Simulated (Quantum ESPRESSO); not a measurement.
# Energy of KCl along an even scaling of the cell

System: KCl (Fm-3m, 2 atoms in the cell).
Method: Kohn-Sham DFT of a periodic cell, EV93, JTH 2.0 PBE, no spin polarisation (Quantum ESPRESSO 7.5).

The 7 runs differ only in the geometry, by an even scaling of the cell at fixed fractional positions. The structure derives from an entry of the Crystallography Open Database.

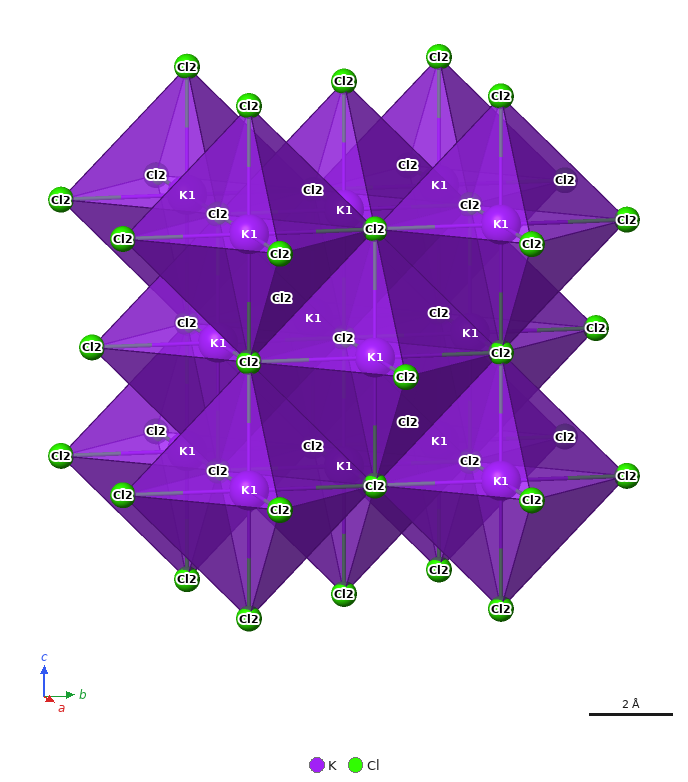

Figure 1. The structure of run 4 (polyhedral view of the cell 4 times as large as that of the calculation, set on its symmetry axes, seen slightly off an axis; polyhedra are completed across the faces of the cell; atoms are numbered from 1 in the order of the input).

**Input of run 4**
```
&CONTROL
  calculation = 'scf'
  prefix = 'pwscf'
  outdir = './tmp'
  pseudo_dir = './pseudo'
  tprnfor = .true.
  tstress = .true.
  disk_io = 'nowf'
/
&SYSTEM
  ibrav = 0
  nat = 2
  ntyp = 2
  ecutwfc = 36
  ecutrho = 216
  nbnd = 14
  input_dft = 'ev93'
  occupations = 'smearing'
  smearing = 'fd'
  degauss = 0.00183747
/
&ELECTRONS
  conv_thr = 4d-10
  electron_maxstep = 120
  mixing_beta = 0.5
/
ATOMIC_SPECIES
K     39.0983 K.GGA_PBE-JTH.UPF
Cl    35.4500 Cl.GGA_PBE-JTH.UPF
CELL_PARAMETERS angstrom
   0.0000000000    3.1464700000    3.1464700000
   3.1464700000    0.0000000000    3.1464700000
   3.1464700000    3.1464700000    0.0000000000
ATOMIC_POSITIONS crystal
K      0.0000000000    0.0000000000    0.0000000000
Cl     0.5000000000    0.5000000000    0.5000000000
K_POINTS automatic
7 7 7 0 0 0
```

Command:
```bash
OMP_NUM_THREADS=1 pw.x -in pw.in > pw.out
```

Run 5 differs from it as follows:
```diff
-   0.0000000000    3.1464700000    3.1464700000
-   3.1464700000    0.0000000000    3.1464700000
-   3.1464700000    3.1464700000    0.0000000000
+   0.0000000000    3.1673081569    3.1673081569
+   3.1673081569    0.0000000000    3.1673081569
+   3.1673081569    3.1673081569    0.0000000000
```

**Results, with one run withheld**

```tsv
run	volume per atom (Å³)	free energy per atom, from the lowest run given (meV)	pressure (GPa)	gap on the mesh (eV)
1	29.282	172.35	9.92	6.34
2	29.905	135.52	9.00	6.22
3	30.528	102.73	8.16	6.11
4	31.151	72.98	7.34	6.00
5	31.774	?	?	?
6	32.397	23.17	6.00	5.80
7	33.020	0.00	5.44	5.71
```

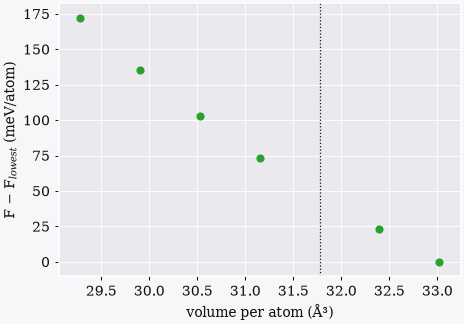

Figure 2. Free energy per atom of the runs given; the dotted line marks run 5.

What should run 5 give?

A cubic polynomial in V^(−2/3) (the Birch–Murnaghan form), fitted to the 6 runs given, misses them by at most 0.44 meV per atom. With x = V^(−2/3) − 0.10133 Å⁻², it reads F = 80.108 + 20885 x + 5.4185e+05 x² + 3.0969e+07 x³ (meV per atom). At run 5 it gives 47.03 meV per atom, and the run itself gives 47.33. The slope of the fit gives a pressure −dF/dV of 6.48 GPa there, and the run prints 6.66 GPa. The two needn't agree exactly: the fit is approximate, and the printed stress carries an error of its own. The fit has no minimum inside this range. The gap on the mesh goes, without turning, from 6.34 eV in run 1 to 5.71 eV in run 7; run 5 has 5.91 eV. These are gaps of this functional on this mesh, which can miss the band edges; they aren't the measured gap.

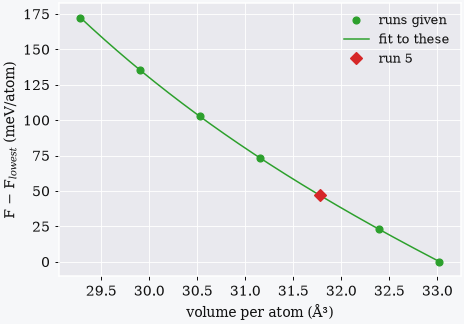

Figure 3. The fit and the withheld run.

**Some lines of the output (run 5)**
```
[...]
     total energy              =    -197.27089683 Ry
     total energy              =    -197.29879384 Ry
     total energy              =    -197.29896264 Ry
     total energy              =    -197.29920397 Ry
     total energy              =    -197.29921766 Ry
     total energy              =    -197.29921876 Ry
     total energy              =    -197.29921900 Ry
     total energy              =    -197.29921901 Ry
     total energy              =    -197.29921902 Ry
     the Fermi energy is     3.2024 ev
!    total energy              =    -197.29921901 Ry
     The total energy is F=E-TS. E is the sum of the following terms:
     Computing stress (Cartesian axis) and pressure
          total   stress  (Ry/bohr**3)                   (kbar)     P=       66.56
```

Notes: Also noted for this run: potentials made for another functional. Notes on the run: negative rho. Points of doubt noted for this run: potentials made for another functional.

Timing: 7 timed runs behind this (EV93 single point; inputs of 2 atoms) took 9.3 to 16 s of wall time each (median 13 s), on one thread of Arm Neoverse V1. The hosts were shared, so the times are rough.
